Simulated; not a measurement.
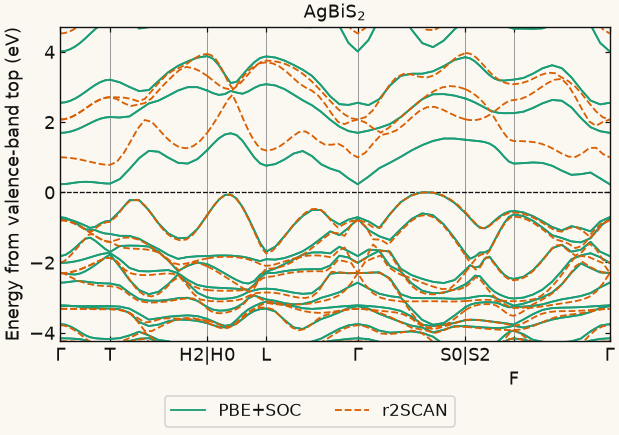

Band structures of AgBiS₂, space group R-3m, 4 atoms in the cell, by two methods on the same cell. Each is counted from its own valence-band top.

> What changes from one method to the other?

PBE+SOC gives a gap of 0.23 eV along the path and r2SCAN gives a gap of 0.78 eV along the path.

Settings. PBE+SOC: DFT PBE, spin-orbit coupling, plane waves, PAW, 12×12×12 k mesh, 420 eV cutoff, Gaussian smearing of 0.02 eV. r2SCAN: DFT r2SCAN, scalar-relativistic, plane waves, PAW, no spin polarisation, 12×12×12 k mesh, 500 eV cutoff, Gaussian smearing of 0.02 eV.

Run times: of two timed runs behind this (inputs of 4 atoms), the shorter needed 4.1 min of wall time and the longer 4.8 min, on one thread of Arm Neoverse V1. The hosts were shared, so the times are rough. The program was a development build.
